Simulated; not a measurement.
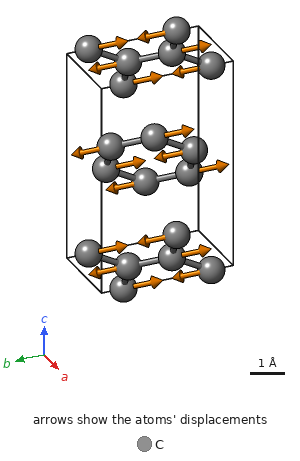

Normal modes of solid C, at the zone centre. The optical levels lie at 867, 1535, 1576 cm⁻¹. One mode is drawn. The orange arrows give the relative displacements of the atoms. The picture is a ball-and-stick view of the conventional cell (4 times the calculation's cell), seen from a free direction. Lengths and directions refer to the drawn axes.

Theory: DFT PBE+D3(BJ), scalar-relativistic, plane waves, PAW. (plane-wave cutoff 420 eV; k-point mesh 18 × 18 × 18; occupations gaussian; smearing width 0.02 eV; no spin polarisation)

Frequencies are those without the non-analytic (LO–TO) term.

**Which of these frequencies is the drawn mode's?**

The level at 1576 cm⁻¹. This is the A_g mode, the highest optical level, Raman-active by symmetry. All motion is along b; atoms of one kind move against one another, with no net shift of their sublattice; it stretches short C–C bonds (1.42 Å).

A run of the PBE+D3(BJ) phonon calculation behind this took 44 s of wall time on one thread of Arm Neoverse V1, with a peak memory of 0.62 GiB. The host was shared, so the time is rough. The program was a development build.
